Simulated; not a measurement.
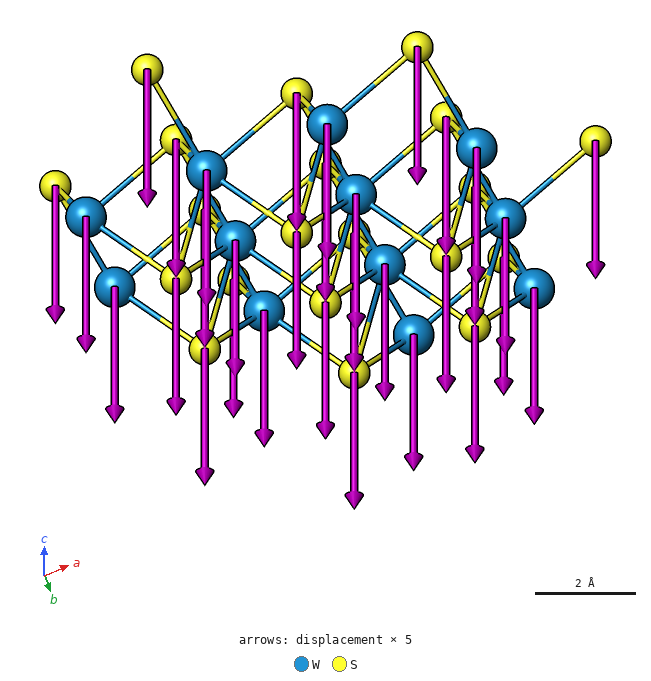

A relaxation of a crystal of WS2 (set up in P-3m1). The starting structure is drawn; purple arrows show the displacements (the part carried along by the change of the cell is left out), magnified 5 times.

A ball-and-stick model of the atoms within 5.8 Å of the atom that moves most (axes of the 2 × 2 repeat of the cell, outlined in the plane, without the vacuum), seen from a free direction.

The run lets cell and atoms move.

These are results of Kohn-Sham DFT of a periodic cell, LDA, built-in PAW, not measurements.

The input:
```yaml
crystal:
  lattice:
    - [3.1831225544, 0.0, 0.0]
    - [-1.5915612772, 2.7566649955, 0.0]
    - [0.0, 0.0, 35.1805582101]
  atoms:
    - { symbol: W, position: [0.3333333333, 0.6666666667, 0.59231661] }
    - { symbol: W, position: [0.3333333333, 0.6666666667, 0.2234] }
    - { symbol: W, position: [0.6666666667, 0.3333333333, 0.7766] }
    - { symbol: W, position: [0.6666666667, 0.3333333333, 0.40768339] }
    - { symbol: S, position: [0.3333333333, 0.6666666667, 0.82114964] }
    - { symbol: S, position: [0.3333333333, 0.6666666667, 0.45202369] }
    - { symbol: S, position: [0.6666666667, 0.3333333333, 0.63662107] }
    - { symbol: S, position: [0.6666666667, 0.3333333333, 0.26774184] }
    - { symbol: S, position: [0.3333333333, 0.6666666667, 0.73225816] }
    - { symbol: S, position: [0.3333333333, 0.6666666667, 0.36337893] }
    - { symbol: S, position: [0.6666666667, 0.3333333333, 0.54797631] }
    - { symbol: S, position: [0.6666666667, 0.3333333333, 0.17885036] }
hamiltonian:
  xc: lda
  pseudopotentials: { kind: paw }
kpoints:
  mp_grid: { grid: [10, 10, 1] }
scf:
  occupations: { method: fermi_dirac, width: 0.05 }
output:
  forces: true
  stress: true
  eigenvalues: true
  write_density: true
  write_potential: true
  elf: true
  volumetric_format: npy
relax:
  f_tol: 0.01
  max_steps: 40
  cell: { stress_tol: 0.05 }
```

Launched with:
```bash
dft run input.yaml --threads 4 --pin off --max-ram 11264MiB --backend cpu --events-out ev --progress --plain --runs-dir out
```

Q: Describe the change and its energy.

A: The largest moves relative to the cell and the layer's centre, 0.62 Å, are those of S atoms. Largest moves by element: S 0.62 Å, W 0.61 Å. In the plane the drawn cell goes a 6.366 → 6.252 Å (−1.8 %), b 6.366 → 6.252 Å (−1.8 %). Among the contacts that change: W–W 3.183 → 3.126 Å, S–W 2.415 → 2.385 Å. The space group stays P-3m1 (No. 164). After 4 accepted moves (6 points after the start) the energy has fallen by 19.8 meV per atom. Largest force component: 0.54 eV/Å at the start, 0.0071 eV/Å at the end. The line search rejected the trial step at point 1 of the run, counted from 0. The SCF was repeated once at an unchanged geometry on a basis and grid sized afresh for the cell, which shifted the energy by 0.2 meV per atom at most. At step 1 the optimiser overshot: the energy rose above the start, and later steps came back.

Limits of the set-up: without a dispersion correction the spacing of layers or molecules that only dispersion holds together is unreliable.

Cost: the LDA cell relaxation behind this (12 atoms in its input) took 1.8 min on 4 threads of Intel Xeon at 2.5 GHz (Skylake/Cascade Lake), with a peak memory of 0.89 GiB. The host was shared, so the time is rough. The program was a development build.
